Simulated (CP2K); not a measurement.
FeO

The calculation's input:

```
&GLOBAL
  PROJECT feo_scf
  RUN_TYPE ENERGY_FORCE
  PRINT_LEVEL LOW
&END GLOBAL
&FORCE_EVAL
  METHOD QS
  STRESS_TENSOR ANALYTICAL
  &DFT
    BASIS_SET_FILE_NAME BASIS_MOLOPT_UZH
    POTENTIAL_FILE_NAME POTENTIAL_UZH
    UKS T
    MULTIPLICITY 5
    &MGRID
      CUTOFF 600
      REL_CUTOFF 60
      NGRIDS 5
    &END MGRID
    &QS
      METHOD GPW
      EPS_DEFAULT 1.0E-10
    &END QS
    &KPOINTS
      SCHEME MONKHORST-PACK 11 11 11
      GAMMA_CENTERED T
      SYMMETRY T
      SYMMETRY_BACKEND SPGLIB
    &END KPOINTS
    &SCF
      SCF_GUESS ATOMIC
      EPS_SCF 1.0E-6
      MAX_SCF 150
      ADDED_MOS 13 17
      CHOLESKY OFF
      EPS_EIGVAL 1.0E-7
      &DIAGONALIZATION ON
        ALGORITHM STANDARD
      &END DIAGONALIZATION
      &MIXING ON
        METHOD PULAY_MIXING
        ALPHA 0.4
        BETA 1.5
        NBUFFER 6
      &END MIXING
      &SMEAR ON
        METHOD FERMI_DIRAC
        ELECTRONIC_TEMPERATURE 580.23
      &END SMEAR
    &END SCF
    &XC
      &XC_FUNCTIONAL
        &PBE
          PARAMETRIZATION PBESOL
        &END PBE
      &END XC_FUNCTIONAL
    &END XC
    &PRINT
      &KPOINTS ON
      &END KPOINTS
      &MULLIKEN ON
      &END MULLIKEN
      &MO ON
        ENERGIES T
        OCCUPATION_NUMBERS T
        &EACH
          QS_SCF 0
        &END EACH
        ADD_LAST NUMERIC
      &END MO
      &LOWDIN ON
      &END LOWDIN
      &HIRSHFELD ON
        SHAPE_FUNCTION DENSITY
      &END HIRSHFELD
      &E_DENSITY_CUBE ON
        STRIDE 2
      &END E_DENSITY_CUBE
      &V_HARTREE_CUBE ON
        STRIDE 2
      &END V_HARTREE_CUBE
      &ELF_CUBE ON
        STRIDE 2
      &END ELF_CUBE
    &END PRINT
  &END DFT
  &SUBSYS
    &CELL
      A 3.0481959123 0.0000000000 0.0000000000
      B 1.5240979562 2.6398150958 0.0000000000
      C 1.5240979562 0.8799383653 2.4888415404
      PERIODIC XYZ
    &END CELL
    &COORD
      SCALED
      Fe  0.0105020000 -0.0002270000 0.0210580000
      O   0.5140650000 0.5129880000 0.4906050000
    &END COORD
    &KIND Fe
      BASIS_SET TZVP-MOLOPT-PBE-GTH-q16
      POTENTIAL GTH-PBE-q16
      MAGNETIZATION 3.0
    &END KIND
    &KIND O
      BASIS_SET TZVP-MOLOPT-PBE-GTH-q6
      POTENTIAL GTH-PBE-q6
    &END KIND
    &PRINT
      &ATOMIC_COORDINATES ON
      &END ATOMIC_COORDINATES
      &CELL ON
      &END CELL
    &END PRINT
  &END SUBSYS
  &PRINT
    &FORCES ON
    &END FORCES
    &STRESS_TENSOR ON
    &END STRESS_TENSOR
  &END PRINT
&END FORCE_EVAL
```

Command:

```sh
OMP_NUM_THREADS=1 cp2k.psmp -i feo_scf.inp -o feo_scf.out
```

Below, planes, directions and counts refer to the conventional cell (a = 5.28 Å, b = 3.05 Å, c = 3.05 Å, α = 90.00°, β = 125.26°, γ = 90.00°).

Space group Cm (the symbol depends on the tolerance); changed on purpose from its base cell (atoms moved at random by about 0.05 A); computed pressure about −7 GPa in this cell; spin-polarised.

Method: Kohn-Sham DFT of a periodic cell, PBEsol, GTH-PBE with UZH-TZVP basis (CP2K 2026.2).

The density is the valence pseudo-density of a pseudopotential calculation; it isn't the true density close to the nuclei.

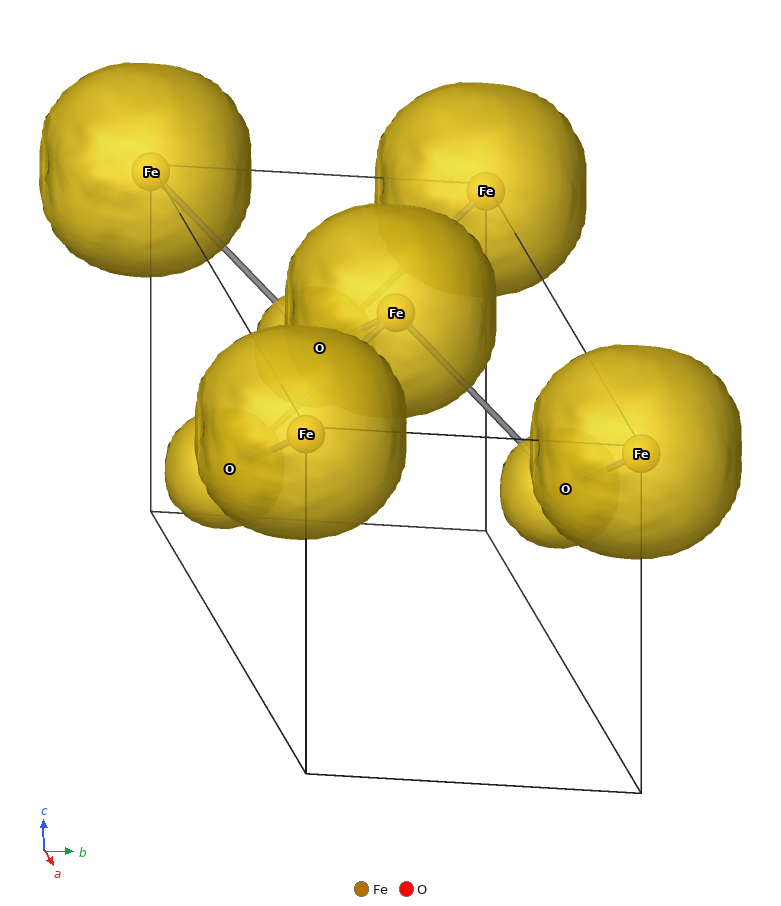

Figure 1. Isosurfaces of the magnetisation density (up minus down) at +0.15 (yellow) and −0.15 e/Å³ (cyan), seen at an oblique angle. Sticks mark near contacts.

**Describe the spin distribution.**

The largest spin moments sit on Fe: +3.8 μB (×2) in one cell of 4 atoms, with smaller moments on other sites: O (up to +0.23 μB): parallel main moments, as the calculation's own cell holds one site of this kind. The cell of the calculation (2 atoms) carries 4.0 μB of net spin moment. Only one sign reaches the isovalue.

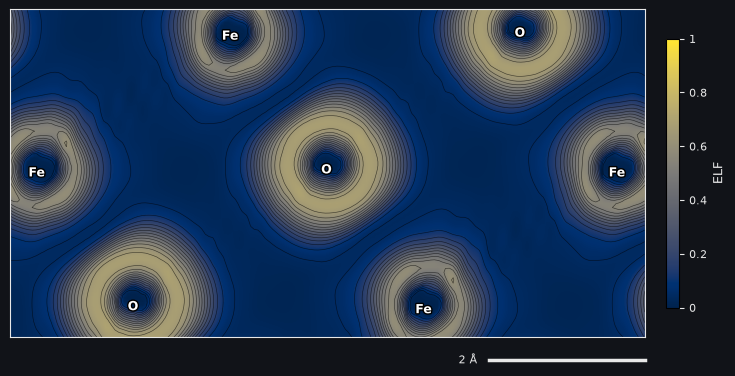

Figure 2. Electron localisation function of the up spins on the (111) plane of the conventional cell.

**What do the fields say about this system?**

- The plane passes through Fe and O nuclei.
- Fe–O (2.12 Å): the ELF peaks at about 0.70 in the valence shell of O, 0.6 Å from its nucleus, and is about 0.05 at the midpoint.
- Fe–O (2.19 Å): the ELF is about 0.05 at the midpoint.
- The features right at Fe lie inside the core regions, where the map follows smoothed inner orbitals and isn't to be read closely.

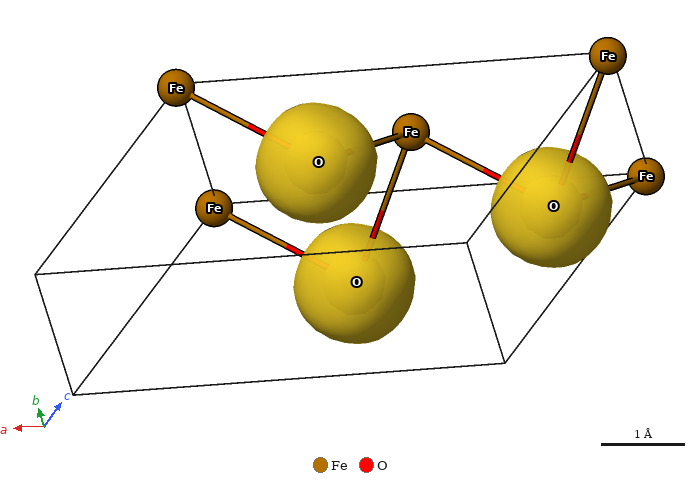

Figure 3. Isosurface of the electron localisation function of the up spins at 0.55 (yellow), seen at an oblique angle. Core shells and regions of very low density are left out. Sticks mark near contacts.

**Identify the bonds, lone pairs and shells in this picture.**

The surface consists of two regions wrapped around O (the valence shell of each), counted in one cell of 4 atoms. Any copies at cell faces, edges or corners count once. Profiles from the grid: Fe–O (2.10 Å): the ELF peaks at about 0.70 in the valence shell of O, 0.6 Å from its nucleus, and is about 0.05 at the midpoint.

Timing: the PBEsol single point behind this (2 atoms in its input) needed 5.8 min of wall time on one thread of Arm Neoverse V2. The host was shared with other jobs, which can slow a run.
